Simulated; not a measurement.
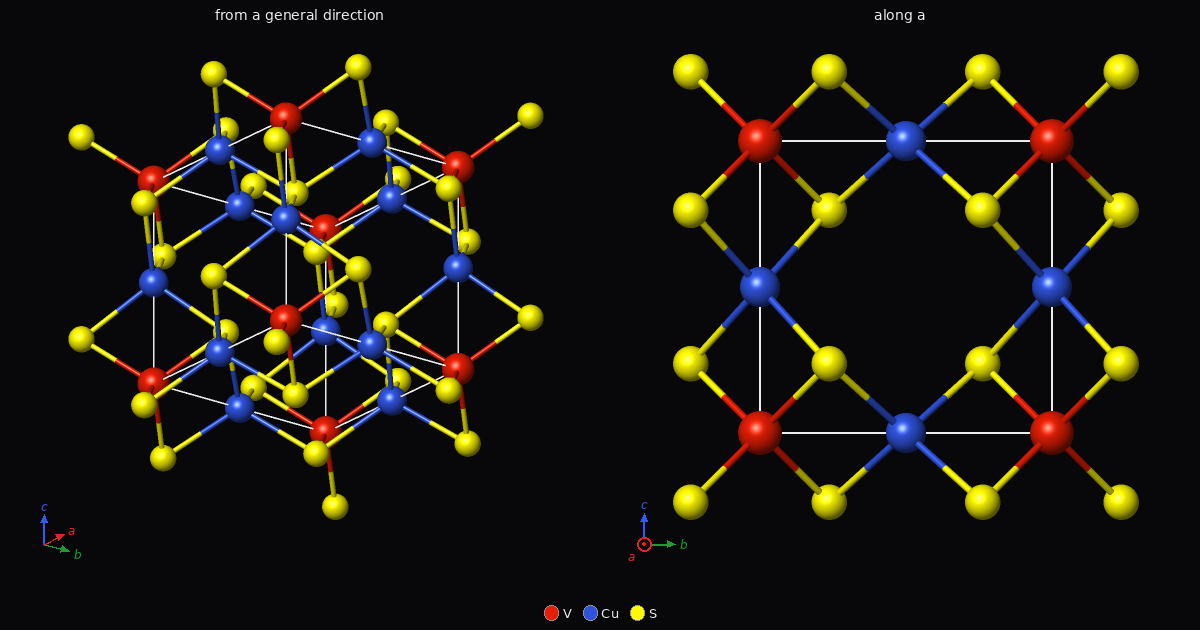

Shown here is a ball-and-stick view of the crystal, taken from a general direction and along the a axis. One conventional unit cell is framed, with atoms on its boundary repeated. Some atoms of the next cells are drawn as well.

Bonds shown: Cu–S up to 2.89 Å, S–V up to 2.79 Å (cut-off distances).

The composition is VCu₃S₄.

> Describe the coordination of V.

Each V has four S in a tetrahedral arrangement. Some metal-metal contacts may not be counted.

> To which atoms is each S bonded?

Each S has three Cu and one V.

> In how many dimensions do the bonds extend?

The bonds build a three-dimensional framework.

The cell started as a structure as deposited in the Crystallography Open Database. Earlier steps of the study may have refined or changed the cell and positions. A calculation with the program used it as input.

Timing: the PBE single point behind this (8 atoms in its input) took 11 s on 4 threads of Arm Neoverse V1, with a peak memory of 0.58 GiB. The host was shared, and the program was a development build.
